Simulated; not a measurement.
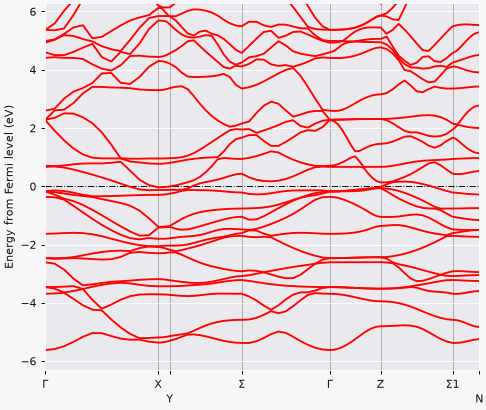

Band structure. Energies are counted from the Fermi level. The path runs straight from each named point to the next.

Q: What lattice type does the k path imply?

A: A body-centred tetragonal lattice: the path Γ–X–Y–Σ–Γ–Z–Σ1–N runs through the special points of its Brillouin zone.

Input of the run:

```yaml
crystal:
  lattice:
    - [-1.96215, 1.96215, 6.1822]
    - [1.96215, -1.96215, 6.1822]
    - [1.96215, 1.96215, -6.1822]
  atoms:
    - { symbol: Sr, position: [0.0, 0.0, 0.0] }
    - { symbol: As, position: [0.64, 0.64, 0.0] }
    - { symbol: As, position: [0.36, 0.36, 0.0] }
    - { symbol: Fe, position: [0.75, 0.25, 0.5], spin: 3.0 }
    - { symbol: Fe, position: [0.25, 0.75, 0.5], spin: 3.0 }
kpoints:
  mp_grid: { grid: [10, 10, 10] }
  band_path:
    path:
      - [0.0, 0.0, 0.0]
      - [0.0, 0.0, 0.5]
      - [-0.0503672584, 0.0503672584, 0.5]
      - [-0.2751836292, 0.2751836292, 0.2751836292]
      - [0.0, 0.0, 0.0]
      - [0.5, 0.5, -0.5]
      - [0.2751836292, 0.7248163708, -0.2751836292]
      - [0.0, 0.5, 0.0]
    npoints: 12
scf:
  occupations: { method: fermi_dirac, width: 0.05 }
hamiltonian:
  xc: pbesol
  pseudopotentials: { kind: all_electron, lapw: { basis_error: 0.002 } }
magnetization:
  spin_polarized: true
output:
  forces: true
  stress: true
  eigenvalues: true
```

System: SrFe₂As₂, space group I4/mmm, 5 atoms in the primitive cell.

PBEsol, all-electron LAPW, collinear spin, no spin-orbit coupling, 10×10×10 k mesh, Fermi-Dirac smearing of 0.05 eV.

Q: Does this material conduct, going by its bands?

A: A metal: bands cross the Fermi level along this path.

The run ends antiferromagnetic, with site moments up to 1.73 μB. Spin-orbit coupling is left out, which matters for As. The magnetic state is the one that this start led to; another may lie lower. The cell is at −6 GPa in this functional. Bands are joined in order of energy, so crossings between the computed points show as kinks or gaps. In reduced coordinates of the cell that was run, X is (0, 0, 0.5), Y is (−0.05, 0.05, 0.5), Σ is (−0.275, 0.275, 0.275), Z is (0.5, 0.5, −0.5), Σ1 is (0.275, 0.725, −0.275) and N is (0, 0.5, 0).

The PBEsol band structure behind this (5 atoms in its input) took 18 min on 4 threads of Arm Neoverse V1, with a peak memory of 5.1 GiB. Launch command: `dft run input.yaml --threads 4 --pin off --max-ram 14336MiB --backend cpu --events-out ev --progress --plain --runs-dir out`. The host was shared, and the program was a development build.
